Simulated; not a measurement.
## A series of single points on WN2

System: WN2 (P6₃/mmc, 6 atoms in the cell).
Method: DFT PBE, scalar-relativistic, plane waves, PAW, PAW set soft_1, no spin polarisation.

The 5 runs differ only in the geometry, by a strain of the cell at fixed fractional positions. Against run 3, the strain is εzz = η. The structure derives from a Materials Project entry.

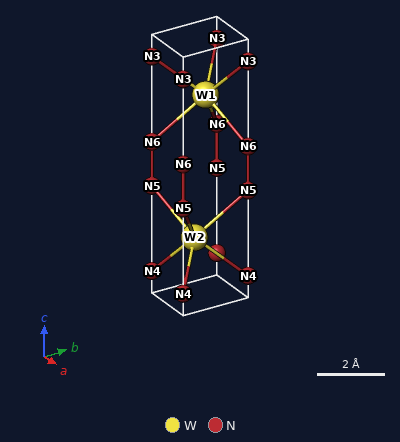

Figure 1. The structure of run 3 (ball-and-stick view of the cell of the calculation, seen slightly off an axis; atoms are numbered from 1 in the order of the input). An atom can appear more than once, as a periodic image.

**Input of run 3**
```yaml
crystal:
  lattice:
    - [2.9311249841, 0.0, 0.0]
    - [-1.4655624921, 2.5384286979, 0.0]
    - [0.0, 0.0, 7.9672009322]
  atoms:
    - { symbol: W, position: [0.3333333333, 0.6666666667, 0.75] }
    - { symbol: W, position: [0.6666666667, 0.3333333333, 0.25] }
    - { symbol: "N", position: [0.0, 0.0, 0.9147811864] }
    - { symbol: "N", position: [0.0, 0.0, 0.0852188136] }
    - { symbol: "N", position: [0.0, 0.0, 0.4147811864] }
    - { symbol: "N", position: [0.0, 0.0, 0.5852188136] }
basis:
  ecutwfc: 520.0
kpoints:
  mp_grid: { grid: [12, 12, 4] }
hamiltonian:
  xc: pbe
  pseudopotentials: { kind: paw, paw: { folder: soft_1 } }
scf:
  occupations: { method: gaussian, width: 0.05 }
output:
  forces: true
  stress: true
  eigenvalues: true
```

Command:
```bash
dft run input.yaml --threads 2 --pin off --max-ram 4096MiB --backend cpu --events-out ev --progress --plain --runs-dir out
```

Run 4 differs from it as follows:
```diff
-    - [0.0, 0.0, 7.9672009322]
+    - [0.0, 0.0, 8.1493884645]
```

**Results, with one run withheld**

| run | strain parameter η (%) | free energy per atom, from the lowest run given (meV) | pressure (GPa) | gap on the mesh (eV) |
| --- | --- | --- | --- | --- |
| 1 | −4.5539 | 33.84 | 12.80 | 0.82 |
| 2 | −2.2769 | 0.00 | 0.64 | 0.81 |
| 3 | 0.0000 | 3.34 | −9.76 | 0.81 |
| 4 | 2.2867 | ? | ? | ? |
| 5 | 4.5637 | 102.64 | −26.03 | 0.57 |

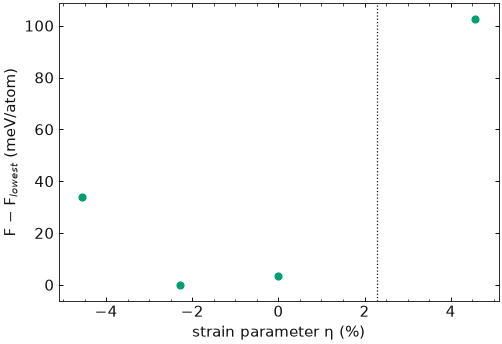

Figure 2. Free energy per atom of the runs given; the dotted line marks run 4.

Fit the runs given and predict run 4.

A quadratic polynomial in the coordinate, fitted to the 4 runs given, misses them by at most 1.40 meV per atom. With x = η + 0.5668, it reads F = −0.99761 + 4.006 x + 3.1631 x² (meV per atom). At run 4 it gives 36.19 meV per atom, and the run itself gives 39.14. The fit has its minimum at η = −1.2000 %. The fit misses that run by 2.95 meV per atom. The gap on the mesh goes, without turning, from 0.82 eV in run 1 to 0.57 eV in run 5; run 4 has 0.80 eV. These are gaps of this functional on this mesh, which can miss the band edges; they aren't the measured gap.

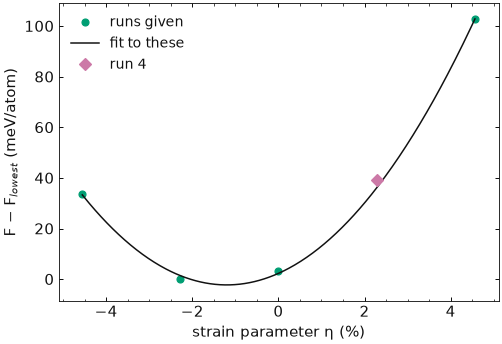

Figure 3. The fit and the withheld run.

**Output, shortened to warnings, some set-up lines, iterations and results (run 4)**
```
Basis set: ecut = 520 eV, 1651 PW (Γ), exchange–correlation on 48×48×128 points (8 copies of the dense FFT grid, shifted against one another)
Symmetry: 24 space group operations
k-points: 57 of 576
Initial density: superposition of atomic densities (chi_scale 0.1, normalization cell, long waves kept (reshape's long-wave potential 0.01 eV rms))
[...]
SCF iter   1: F=—  HF=-22310.099921 eV  |F-HF|=—  |Δ(HF+E_count)|=         —  Δρ=9.34e-2  dr2=4.01e0  ethr=3.10e-3  ⟨swp⟩=6.0  Hψ=7493  notcnv=0
SCF iter   2: F=—  HF=-22309.213262 eV  |F-HF|=—  |Δ(HF+E_count)|=   8.87e-1  Δρ=4.51e-2  dr2=9.57e-1  ethr=3.10e-3  ⟨swp⟩=2.0  Hψ=3072  notcnv=0  defer=96
SCF iter   3: F=—  HF=-22308.983724 eV  |F-HF|=—  |Δ(HF+E_count)|=   2.30e-1  Δρ=9.01e-3  dr2=4.79e-2  ethr=1.99e-3  ⟨swp⟩=2.0  Hψ=2658  notcnv=0  defer=96
SCF iter   4: F=—  HF=-22308.986925 eV  |F-HF|=—  |Δ(HF+E_count)|=   3.20e-3  Δρ=1.76e-3  dr2=2.30e-3  ethr=9.97e-5  ⟨swp⟩=2.6  Hψ=2922  notcnv=0  defer=96
SCF iter   5: F=—  HF=-22308.988484 eV  |F-HF|=—  |Δ(HF+E_count)|=   1.56e-3  Δρ=3.65e-4  dr2=5.93e-5  ethr=4.80e-6  ⟨swp⟩=2.0  Hψ=2518  notcnv=0  defer=39
SCF iter   6: F=—  HF=-22308.988562 eV  |F-HF|=—  |Δ(HF+E_count)|=   7.84e-5  Δρ=4.06e-5  dr2=4.58e-7  ethr=1.23e-7  ⟨swp⟩=2.0  Hψ=2520  notcnv=0  defer=39
SCF iter   7: F=-22308.988563 eV  HF=-22308.988563 eV  |F-HF|=2.67e-8  |Δ(HF+E_count)|=   1.04e-6  Δρ=5.77e-6  dr2=9.31e-9  ethr=2.08e-10  ⟨swp⟩=9.1  Hψ=7489  notcnv=0
SCF 1 converged in 7 iterations: F = -22308.988563 eV  dr2 = 9.31e-9
SCF converged after 7 iterations
Free energy (F): -22308.988563 eV
Harris-Foulkes:  -22308.988563 eV  (|F-HF|=2.67e-8)
Internal energy: -22308.988563 eV  (E = F + TS)
E sigma→0 (E₀):  -22308.988563 eV
Fermi energy:    16.774196 eV
--- Per-component energies (eV) ---
  E_band       = -228.018674
  E_kinetic    = 1348.274766
  E_local      = -2025.661571  (includes V_loc(G=0)·N_el)
  E_nonlocal   = 87.333596
  E_hartree    = 760.887442
  E_xc         = -767.979487
  E_vxc        = -757.422490  (∫ρ·V_xc dr)
  E_paw        = -17665.456319  (= ΣΔE_a)
  E_vpaw       = -402.316187  (= ΣTr[D̂ρ^β])
  E_aug_tail   = -0.000099  (compensation charges beyond the density's cutoff)
  E_ewald      = -4046.386891
  E_smearing   = -0.000000  (= −TS)
  E_closure    = 0.000000  (closes the sum)
  Σ components = -22308.988563   (vs F -22308.988563, Δ=0.00e0)
--- Forces (eV/Å), atoms counted from 1 ---
  atom   1  W      0.00000000     0.00000000     0.00000000
  atom   2  W     -0.00000000    -0.00000000    -0.00000000
  atom   3  N      0.00000000    -0.00000000    -1.65072647
  atom   4  N     -0.00000000     0.00000000     1.65072647
  atom   5  N     -0.00000000    -0.00000000    -1.65072647
  atom   6  N      0.00000000     0.00000000     1.65072647
  max |Σ_I F_I| component: 8.33e-17 eV/Å
--- Stress (GPa, compression-positive) ---
      -10.008298      -0.000000      -0.000000
       -0.000000     -10.008298      -0.000000
       -0.000000      -0.000000     -35.830181
  P = ⅓ Tr σ = -18.6156 GPa (-186.156 kbar)
```

Notes: Spin–orbit coupling is left out, which matters for W.

Time and hardware: 5 timed runs behind this (PBE single point; inputs of 6 atoms) took 6.5 to 7.1 s of wall time each (median 6.7 s), on 2 threads of Arm Neoverse N1. The hosts were shared, so the times are rough. The program was a development build.
